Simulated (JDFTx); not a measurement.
**Energy of Re along an even scaling of the cell**

System: Re (2 atoms in the cell).
Method: Kohn-Sham DFT of a periodic cell, RPBE, PseudoDojo-SR-PBE-0.5-standard, no spin polarisation (JDFTx 1.7.0 (patched build)).

The 7 runs differ only in the geometry, by an even scaling of the cell at fixed fractional positions. The structure derives from an entry of the Crystallography Open Database.

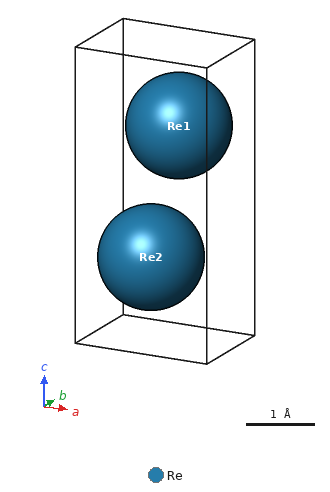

Figure 1. The structure of run 4 (spheres-only view of the cell of the calculation, seen slightly off an axis; atoms are numbered from 1 in the order of the input).

**Input of run 4**
```
lattice \
    5.2171558849    -2.6085779424     0.0000000000 \
    0.0000000000     4.5181895319     0.0000000000 \
    0.0000000000     0.0000000000     8.4247770088
coords-type Cartesian
ion Re     2.6085779427     1.5060631771     6.3185827566 1
ion Re    -0.0000000003     3.0121263547     2.1061942522 1

ion-species pseudo/Re.upf
elec-cutoff 36 288
elec-ex-corr gga-x-rpbe gga-c-pbe
kpoint-folding 11 11 6
elec-smearing Fermi 0.0018374661
elec-n-bands 22
electronic-SCF nIterations 100 energyDiffThreshold 1e-09
electronic-minimize nIterations 30 energyDiffThreshold 1e-7
forces-output-coords Cartesian

dump-name run.$VAR
dump End Ecomponents EigStats BandEigs Kpoints Forces Stress
```

Command:
```bash
jdftx -c 1 -i Re.in -o Re.out
```

Lattice vectors (Å) and fractional positions of run 4:
```
   2.760800    0.000000    0.000000
  -1.380400    2.390923    0.000000
   0.000000    0.000000    4.458200
Re  0.666667  0.333333  0.750000
Re  0.333333  0.666667  0.250000
```

Run 6 differs from it as follows:
```diff
-    5.2171558849    -2.6085779424     0.0000000000 \
-    0.0000000000     4.5181895319     0.0000000000 \
-    0.0000000000     0.0000000000     8.4247770088
+    5.2858105460    -2.6429052729     0.0000000000 \
+    0.0000000000     4.5776462124     0.0000000000 \
+    0.0000000000     0.0000000000     8.5356420515
-ion Re     2.6085779427     1.5060631771     6.3185827566 1
-ion Re    -0.0000000003     3.0121263547     2.1061942522 1
+ion Re     2.6429052733     1.5258820707     6.4017315387 1
+ion Re    -0.0000000002     3.0517641418     2.1339105129 1
```

**Results, with one run withheld**

```tsv
run	volume per atom (Å³)	free energy per atom, from the lowest run given (meV)	pressure (GPa)
1	13.831	137.75	37.62
2	14.125	78.16	27.34
3	14.420	36.49	18.08
4	14.714	10.98	9.76
5	15.008	0.00	2.25
6	15.303	?	?
7	15.597	15.92	−10.56
```

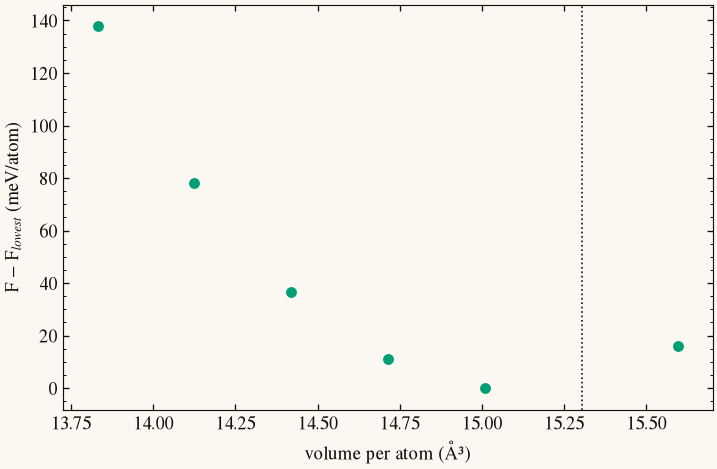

Figure 2. Free energy per atom of the runs given; the dotted line marks run 6.

Fit the runs given and predict run 6.

A cubic polynomial in V^(−2/3) (the Birch–Murnaghan form), fitted to the 6 runs given, misses them by at most 0.04 meV per atom. With x = V^(−2/3) − 0.16743 Å⁻², it reads F = 19.338 + 10619 x + 1.4139e+06 x² + 1.6936e+06 x³ (meV per atom). At run 6 it gives 2.09 meV per atom, and the run itself gives 2.08. The slope of the fit gives a pressure −dF/dV of −4.45 GPa there, and the run prints −4.49 GPa. The fit has its minimum at 15.105 Å³ per atom, where V d²F/dV² gives 352 GPa. Cell shape and fractional positions are held, so this is the stiffness under even scaling; the relaxed bulk modulus wasn't computed.

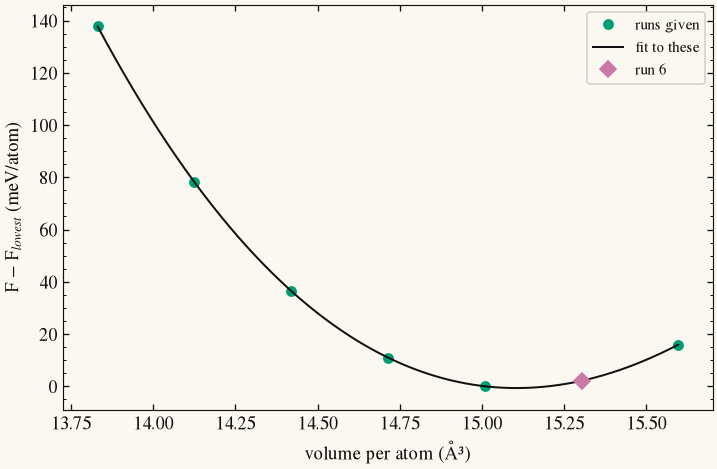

Figure 3. The fit and the withheld run.

**Some lines of the output (run 6)**
```
[...]
unit cell volume = 206.533
     Etot =     -160.6300459538471728
        F =     -160.6306235844272408
	HOMO-LUMO gap: +0.001133
	Optical gap  : +0.005339 at state 4 ( [ +0.000000 +0.090909 +0.000000 ] spin 0 )
```

Notes: Spin–orbit coupling is left out, which matters for Re.

Time and hardware: 7 timed runs behind this (RPBE equation of state; inputs of 2 atoms) took 70 s to 1.7 min of wall time each (median 82 s), on one thread of Intel Xeon Platinum 8488C (Sapphire Rapids). The hosts were shared with other jobs, which can slow a run.
